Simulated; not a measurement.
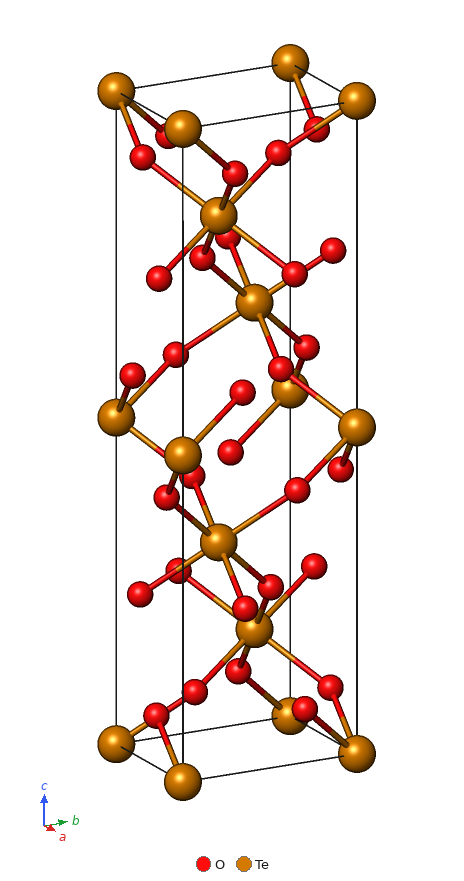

A ball-and-stick rendering, viewed slightly off an axis. The outline marks the conventional unit cell.

Connected in the drawing: O–Te up to 2.37 Å (cut-off distances).

The composition is TeO3.

How many neighbours does O have, and of what kind?

Two Te in a bent arrangement.

What does the coordination shell of Te look like?

Each Te has six O in an octahedral arrangement.

What kind of network do the bonds form?

The bonds build a three-dimensional framework.

Where the cell comes from: a structure as deposited in the Crystallography Open Database, scaled to 104.7 % of the listed volume. No relaxation was applied. The program was used for an electronic-structure calculation on it.

Cost: the run behind this (8 atoms in its input) took 74 s of wall time on one thread (processor not recorded). The program was a development build.
